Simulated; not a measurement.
Run report: Ge2Pt, geometry relaxation (part 1 of 2)

- system: Ge2Pt (6 atoms in the cell)
- method: DFT PBE, scalar-relativistic, plane waves, PAW, no spin polarisation

The structure derives from an entry of the Crystallography Open Database. Figures and captions count atoms from 1; the log counts them from 0 in places.

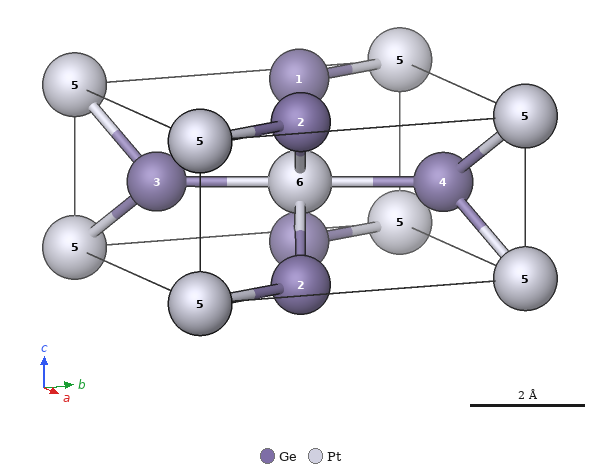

The input geometry (ball-and-stick view of the cell of the calculation, seen slightly off an axis; atoms are numbered from 1 in the order of the input). Near neighbours in the crystal (not all of them lie inside the picture): Ge has 1 Ge at 2.50 Å and 3 Pt at 2.52 Å; Pt has 6 Ge at 2.52 Å.

### Key numbers

- outcome: converged
- space group (tolerance 0.01 Å): Pnnm (58)
- electrons treated: 92
- free energy: −42227.9199 eV
- Fermi energy: 14.540 eV
- gap on the k-point mesh: none (metallic)
- pressure: 5.74 GPa
- final volume: 104.36 Å³
- largest force (length of the vector) at the end: 0.001 eV/Å
- final cell: a = 5.781 Å, b = 6.222 Å, c = 2.901 Å, α = 90.00°, β = 90.00°, γ = 90.00°
- hardware: 8 threads of Arm Neoverse V2, 24 GiB of memory available, shared host
- wall time: 17 s (CPU time 2.2 min)
- peak memory: 0.85 GiB

Spin–orbit coupling is left out, which matters for Pt. The cell is under a pressure of 5.7 GPa at this level, so it is not at its equilibrium volume.

### Input file
```yaml
crystal:
  lattice:
    - [5.7789996829, 0.0, 0.0]
    - [0.0, 6.1969996599, 0.0]
    - [0.0, 0.0, 2.91399984]
  atoms:
    - { symbol: Ge, position: [0.17, 0.625, 0.0] }
    - { symbol: Ge, position: [0.83, 0.375, 0.0] }
    - { symbol: Ge, position: [0.33, 0.125, 0.5] }
    - { symbol: Ge, position: [0.67, 0.875, 0.5] }
    - { symbol: Pt, position: [0.0, 0.0, 0.0] }
    - { symbol: Pt, position: [0.5, 0.5, 0.5] }
basis:
  ecutwfc: 420
  ecutrho_ratio: 4
kpoints:
  mp_grid: { grid: [6, 6, 10] }
hamiltonian:
  xc: pbe
scf:
  occupations: { method: gaussian, width: 0.05 }
output:
  forces: true
  stress: true
  eigenvalues: true
relax:
  f_tol: 0.02
  max_steps: 40
  cell: { stress_tol: 0.2, fix: [volume] }
```

Launch command:
```bash
dft run input.yaml --threads 8 --pin off --max-ram 15360MiB --backend cpu --events-out ev --progress --plain --runs-dir out
```

### What the program printed
```
Engine: dft, aarch64-unknown-linux-gnu
Pseudopotentials: kind: paw
Pseudopotential: Ge, paw, valence charge 14, recommended cutoff 420 eV (normal), Ge.paw
Pseudopotential: Pt, paw, valence charge 18, recommended cutoff 420 eV (normal), Pt.paw
Functional definition: PBE
  parameter kappa = 0.804
  parameter beta = 0.06672455060314922
  exchange = pbe_x(kappa = kappa, mu = beta*pi^2/3)
  correlation = pbe_c(beta = beta)
Crystal: 6 atoms, lattice volume = 104.357 Å³
Basis set: ecut = 420 eV, 2031 PW (Γ), exchange–correlation on 80×90×40 points (8 copies of the dense FFT grid, shifted against one another)
Bands: 56, of which v1, the nominal top of the filled ones, is band 46 counted from 1 (45 counted from 0)
Symmetry: 8 space group operations
Space group: Pnnm (ITA 58), of the structure as read, at distance tolerance 4.7e-5 Å
k-points: 96 of 360
Non-local potential: Ge, projectors of the file, l = 0: 2, l = 1: 2, l = 2: 3, l = 3: 1
Non-local potential: Pt, projectors of the file, l = 0: 3, l = 1: 2, l = 2: 2, l = 3: 1
PAW form: soft (Blöchl's): semilocal exchange-correlation on the pseudo side does not see the compensation charge
PAW one-centre angular grid: Ge, 590 points (default); XC on 64 Gauss nodes
PAW one-centre angular grid: Pt, 590 points (default); XC on 64 Gauss nodes
Initial density: superposition of atomic densities (neutral atoms: chi_scale 0, normalization atom), corrected by the library's trained network
Initial wavefunctions: pseudopotential atomic-orbital guess
Functional: x = pbe(κ = 0.804, μ = 0.2195149727645171), c = pbe(β = 0.06672455060314922)
SCF iter   1: F=—  HF=-42227.897636 eV  |F-HF|=—  |Δ(HF+E_count)|=         —  Δρ=3.18e-3  dr2=7.79e-3  ethr=1.77e-3  ⟨swp⟩=6.0  Hψ=18458  notcnv=0  defer=16
preconditioner: auto → Kerker (q_TF=auto, 2.672 Å⁻¹)  [metal: Δε(μ)=0.012 eV  Ē_g=19.514 eV  σ=0.050 eV  W_gap=0.13  n_scr=38 (ndim 8)  ℏωp=31.7 eV  f_vac=0.000  D(μ)=3.10/eV (n_scr^D=18)]
SCF iter   2: F=—  HF=-42227.899187 eV  |F-HF|=—  |Δ(HF+E_count)|=   1.55e-3  Δρ=1.72e-3  dr2=2.26e-3  ethr=8.47e-6  ⟨swp⟩=2.0  Hψ=7218  notcnv=0  defer=83
SCF iter   3: F=—  HF=-42227.899308 eV  |F-HF|=—  |Δ(HF+E_count)|=   1.21e-4  Δρ=2.92e-4  dr2=1.36e-4  ethr=2.45e-6  ⟨swp⟩=2.0  Hψ=6011  notcnv=0  defer=83
SCF iter   4: F=—  HF=-42227.899313 eV  |F-HF|=—  |Δ(HF+E_count)|=   4.34e-6  Δρ=9.96e-5  dr2=1.51e-5  ethr=1.48e-7  ⟨swp⟩=2.1  Hψ=6368  notcnv=0  defer=83
SCF iter   5: F=—  HF=-42227.899359 eV  |F-HF|=—  |Δ(HF+E_count)|=   4.60e-5  Δρ=3.70e-5  dr2=1.22e-6  ethr=1.64e-8  ⟨swp⟩=2.0  Hψ=8660  notcnv=0  defer=83
SCF iter   6: F=—  HF=-42227.899358 eV  |F-HF|=—  |Δ(HF+E_count)|=   1.30e-6  Δρ=1.68e-5  dr2=2.47e-7  ethr=1.33e-9  ⟨swp⟩=2.0  Hψ=8682  notcnv=0  defer=83
SCF iter   7: F=-42227.899358 eV  HF=-42227.899358 eV  |F-HF|=5.34e-9  |Δ(HF+E_count)|=   2.78e-8  Δρ=4.12e-6  dr2=2.23e-8  ethr=1.09e-10  ⟨swp⟩=7.8  Hψ=19653  notcnv=0
SCF 1 converged in 7 iterations: F = -42227.899358 eV  dr2 = 2.23e-8
  greatest PAW one-centre occupation: 1.000 electrons in one spin orbital (limit 2), on the Pt atom at site 5 (counted from 0), in its partial waves of l = 0
relax step   1: F+E_penalty+E_count = -42227.89935753 eV  Δ(F+E_penalty+E_count) = +0.000e0 eV  max|allowed force component| = 3.048e-1 eV/Å  Δτ_max = 0.0000 Å  P = +6.500 GPa  Ω = 104.357 Å³  fix = [volume]  reactions: volume +6.500 GPa  (7 SCF iters, dr2 threshold 1.00e-7 eV, accepted)
Initial density: handed on by an earlier stage of this run
Initial wavefunctions: those handed on with the density
iter 1 solved again at ethr=2.71e-6 eV; its pass at ethr=3.10e-3 eV (dr2=2.50e-3 eV) is discarded
SCF iter   1: F=—  HF=-42227.917462 eV  |F-HF|=—  |Δ(HF+E_count)|=         —  Δρ=2.18e-3  dr2=2.76e-3  ethr=2.71e-6  ⟨swp⟩=2.0  Hψ=22282  notcnv=0
preconditioner: auto → Kerker (q_TF=auto, 2.672 Å⁻¹)  [metal: Δε(μ)=0.010 eV  Ē_g=19.500 eV  σ=0.050 eV  W_gap=0.11  n_scr=38 (ndim 8)  ℏωp=31.7 eV  f_vac=0.000  D(μ)=3.81/eV (n_scr^D=30)]
SCF iter   2: F=—  HF=-42227.917158 eV  |F-HF|=—  |Δ(HF+E_count)|=   3.04e-4  Δρ=1.12e-3  dr2=7.82e-4  ethr=2.71e-6  ⟨swp⟩=1.0  Hψ=5376  notcnv=0
SCF iter   3: F=—  HF=-42227.917077 eV  |F-HF|=—  |Δ(HF+E_count)|=   8.14e-5  Δρ=1.60e-4  dr2=2.79e-5  ethr=8.50e-7  ⟨swp⟩=2.3  Hψ=9052  notcnv=0
SCF iter   4: F=—  HF=-42227.917073 eV  |F-HF|=—  |Δ(HF+E_count)|=   3.26e-6  Δρ=3.76e-5  dr2=9.07e-7  ethr=3.03e-8  ⟨swp⟩=2.2  Hψ=7585  notcnv=0
iter 5 did not close the SCF: its close was put off for the readings that it lacked (scf_convergence_deferred on its scf_iter line)
SCF iter   5: F=-42227.917073 eV  HF=-42227.917073 eV  |F-HF|=8.90e-8  |Δ(HF+E_count)|=   1.88e-9  Δρ=9.30e-6  dr2=1.05e-7  ethr=9.86e-10  ⟨swp⟩=2.0  Hψ=9118  notcnv=0
SCF iter   6: F=-42227.917073 eV  HF=-42227.917073 eV  |F-HF|=3.53e-8  |Δ(HF+E_count)|=   1.50e-8  Δρ=5.06e-6  dr2=2.70e-8  ethr=1.14e-10  ⟨swp⟩=1.9  Hψ=15913  notcnv=0
SCF 2 converged in 6 iterations: F = -42227.917073 eV  dr2 = 2.70e-8
relax step   2: F+E_penalty+E_count = -42227.91707330 eV  Δ(F+E_penalty+E_count) = -1.772e-2 eV  max|allowed force component| = 2.326e-2 eV/Å  Δτ_max = 0.0216 Å  P = +6.106 GPa  Ω = 104.357 Å³  fix = [volume]  reactions: volume +6.106 GPa  (6 SCF iters, dr2 threshold 6.00e-7 eV, accepted)
iter 1 solved again at ethr=3.70e-6 eV; its pass at ethr=3.10e-3 eV (dr2=3.40e-3 eV) is discarded
SCF iter   1: F=—  HF=-42227.919824 eV  |F-HF|=—  |Δ(HF+E_count)|=         —  Δρ=1.78e-3  dr2=2.52e-3  ethr=3.70e-6  ⟨swp⟩=2.0  Hψ=22253  notcnv=0
preconditioner: auto → Kerker (q_TF=auto, 2.672 Å⁻¹)  [metal: Δε(μ)=0.014 eV  Ē_g=19.497 eV  σ=0.050 eV  W_gap=0.16  n_scr=38 (ndim 8)  ℏωp=31.7 eV  f_vac=0.000  D(μ)=3.67/eV (n_scr^D=30)]
SCF iter   2: F=—  HF=-42227.919548 eV  |F-HF|=—  |Δ(HF+E_count)|=   2.77e-4  Δρ=8.37e-4  dr2=6.43e-4  ethr=2.73e-6  ⟨swp⟩=1.0  Hψ=5376  notcnv=0
SCF iter   3: F=—  HF=-42227.919464 eV  |F-HF|=—  |Δ(HF+E_count)|=   8.36e-5  Δρ=1.42e-4  dr2=3.35e-5  ethr=6.99e-7  ⟨swp⟩=1.1  Hψ=5383  notcnv=0
SCF iter   4: F=—  HF=-42227.919449 eV  |F-HF|=—  |Δ(HF+E_count)|=   1.52e-5  Δρ=4.15e-5  dr2=2.37e-6  ethr=3.64e-8  ⟨swp⟩=2.7  Hψ=9597  notcnv=0
SCF iter   5: F=—  HF=-42227.919448 eV  |F-HF|=—  |Δ(HF+E_count)|=   8.99e-7  Δρ=2.10e-5  dr2=6.83e-7  ethr=2.57e-9  ⟨swp⟩=2.0  Hψ=8894  notcnv=0
SCF iter   6: F=-42227.919448 eV  HF=-42227.919448 eV  |F-HF|=3.71e-8  |Δ(HF+E_count)|=   2.47e-7  Δρ=7.34e-6  dr2=8.58e-8  ethr=6.21e-10  ⟨swp⟩=4.3  Hψ=16482  notcnv=0
SCF 3 converged in 6 iterations: F = -42227.919448 eV  dr2 = 8.58e-8
relax step   3: F+E_penalty+E_count = -42227.91944768 eV  Δ(F+E_penalty+E_count) = -2.374e-3 eV  max|allowed force component| = 1.107e-2 eV/Å  Δτ_max = 0.0106 Å  P = +5.874 GPa  Ω = 104.357 Å³  energy of the carried Pulay correction = -6.068e-18 eV  fix = [volume]  reactions: volume +5.874 GPa  (6 SCF iters, dr2 threshold 5.71e-7 eV, accepted)
Basis set: ecut = 420 eV, 2023 PW (Γ), exchange–correlation on 80×90×40 points (8 copies of the dense FFT grid, shifted against one another)
iter 1 solved again at ethr=9.01e-7 eV; its pass at ethr=3.10e-3 eV (dr2=8.29e-4 eV) is discarded
SCF iter   1: F=—  HF=-42227.919959 eV  |F-HF|=—  |Δ(HF+E_count)|=         —  Δρ=8.70e-4  dr2=5.60e-4  ethr=9.01e-7  ⟨swp⟩=2.0  Hψ=21490  notcnv=0
preconditioner: auto → Kerker (q_TF=auto, 2.672 Å⁻¹)  [metal: Δε(μ)=0.016 eV  Ē_g=19.495 eV  σ=0.050 eV  W_gap=0.18  n_scr=38 (ndim 8)  ℏωp=31.7 eV  f_vac=0.000  D(μ)=3.44/eV (n_scr^D=30)]
SCF iter   2: F=—  HF=-42227.919896 eV  |F-HF|=—  |Δ(HF+E_count)|=   6.28e-5  Δρ=4.11e-4  dr2=1.45e-4  ethr=6.08e-7  ⟨swp⟩=1.0  Hψ=5376  notcnv=0
SCF iter   3: F=—  HF=-42227.919876 eV  |F-HF|=—  |Δ(HF+E_count)|=   2.00e-5  Δρ=6.51e-5  dr2=7.23e-6  ethr=1.58e-7  ⟨swp⟩=1.1  Hψ=5388  notcnv=0
SCF iter   4: F=—  HF=-42227.919856 eV  |F-HF|=—  |Δ(HF+E_count)|=   2.03e-5  Δρ=1.77e-5  dr2=4.91e-7  ethr=7.86e-9  ⟨swp⟩=2.7  Hψ=9388  notcnv=0
SCF iter   5: F=—  HF=-42227.919855 eV  |F-HF|=—  |Δ(HF+E_count)|=   5.38e-8  Δρ=9.35e-6  dr2=1.02e-7  ethr=5.33e-10  ⟨swp⟩=2.0  Hψ=8985  notcnv=0
SCF iter   6: F=-42227.919855 eV  HF=-42227.919855 eV  |F-HF|=2.57e-9  |Δ(HF+E_count)|=   8.27e-8  Δρ=3.21e-6  dr2=1.20e-8  ethr=1.11e-10  ⟨swp⟩=4.0  Hψ=15909  notcnv=0
SCF 4 converged in 6 iterations: F = -42227.919855 eV  dr2 = 1.20e-8
relax step   4: F+E_penalty+E_count = -42227.91985541 eV  Δ(F+E_penalty+E_count) = -4.077e-4 eV  max|allowed force component| = 7.496e-4 eV/Å  Δτ_max = 0.0049 Å  P = +5.736 GPa  Ω = 104.357 Å³  energy of the carried Pulay correction = +1.214e-17 eV  fix = [volume]  reactions: volume +5.736 GPa  (6 SCF iters, dr2 threshold 1.11e-7 eV, accepted)
Initial wavefunctions: pseudopotential atomic-orbital guess (no wavefunctions were taken with the density)
iter 1 solved again at ethr=5.89e-8 eV; its pass at ethr=3.10e-3 eV (dr2=5.42e-5 eV) is discarded
SCF iter   1: F=—  HF=-42227.919841 eV  |F-HF|=—  |Δ(HF+E_count)|=         —  Δρ=7.26e-5  dr2=1.35e-7  ethr=5.89e-8  ⟨swp⟩=3.0  Hψ=30659  notcnv=0
preconditioner: auto → Kerker (q_TF=auto, 2.672 Å⁻¹)  [metal: Δε(μ)=0.016 eV  Ē_g=19.495 eV  σ=0.050 eV  W_gap=0.18  n_scr=38 (ndim 8)  ℏωp=31.7 eV  f_vac=0.000  D(μ)=3.48/eV (n_scr^D=30)]
SCF iter   2: F=—  HF=-42227.919844 eV  |F-HF|=—  |Δ(HF+E_count)|=   2.81e-6  Δρ=3.69e-5  dr2=3.77e-8  ethr=1.47e-10  ⟨swp⟩=2.0  Hψ=8994  notcnv=0
SCF iter   3: F=—  HF=-42227.919852 eV  |F-HF|=—  |Δ(HF+E_count)|=   8.47e-6  Δρ=9.74e-7  dr2=1.21e-9  ethr=4.09e-11  ⟨swp⟩=1.0  Hψ=5376  notcnv=0
iter 4 did not close the SCF: its close was put off for the readings that it lacked (scf_convergence_deferred on its scf_iter line)
SCF iter   4: F=-42227.919852 eV  HF=-42227.919852 eV  |F-HF|=1.75e-10  |Δ(HF+E_count)|=  3.93e-10  Δρ=5.19e-7  dr2=4.04e-10  ethr=1.32e-12  ⟨swp⟩=2.0  Hψ=7662  notcnv=0
iter 5 did not close the SCF: its close was put off for the readings that it lacked (scf_convergence_deferred on its scf_iter line)
SCF iter   5: F=-42227.919852 eV  HF=-42227.919852 eV  |F-HF|=1.16e-10  |Δ(HF+E_count)|=  3.64e-10  Δρ=2.46e-7  dr2=7.09e-11  ethr=1.00e-12  ⟨swp⟩=2.0  Hψ=7439  notcnv=0
SCF iter   6: F=-42227.919852 eV  HF=-42227.919852 eV  |F-HF|=7.28e-12  |Δ(HF+E_count)|=  5.09e-11  Δρ=8.95e-8  dr2=6.58e-12  ethr=1.00e-12  ⟨swp⟩=2.0  Hψ=14876  notcnv=0
SCF 5 converged in 6 iterations: F = -42227.919852 eV  dr2 = 6.58e-12
relax step   5: F+E_penalty+E_count = -42227.91985197 eV  Δ(F+E_penalty+E_count) = +3.439e-6 eV  max|allowed force component| = 7.389e-4 eV/Å  Δτ_max = 0.0000 Å  P = +5.736 GPa  Ω = 104.357 Å³  fix = [volume]  reactions: volume +5.736 GPa  stress off target by 3.58e-2 GPa on what of the cell is left free  SCF on the basis re-selected at this cell (its energy is not comparable with the rows above)  (6 SCF iters)
```

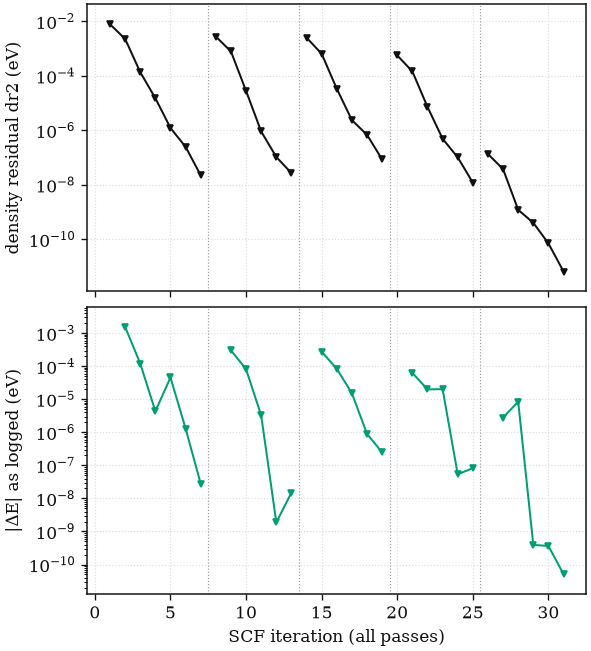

Convergence of the self-consistent field: density residual dr2 and size of the energy change against the SCF iteration. The dotted lines part the SCF passes of the relaxation: geometry steps, rejected trials and re-solves on a re-selected basis. The 5 passes take 6 to 7 iterations each, 31 in all.

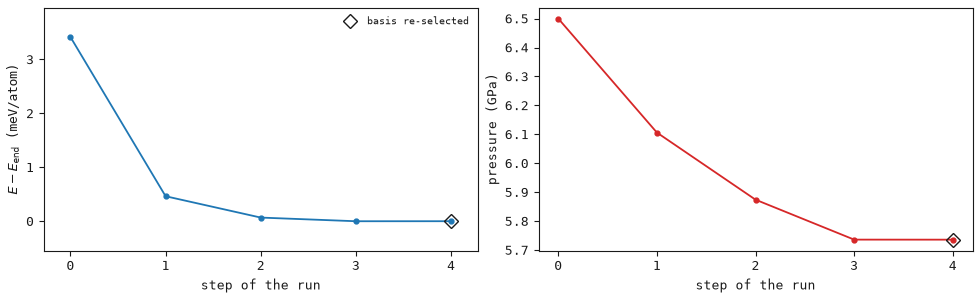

Progress of the relaxation, step by step (the first geometry is step 0 here and step 1 in the log).
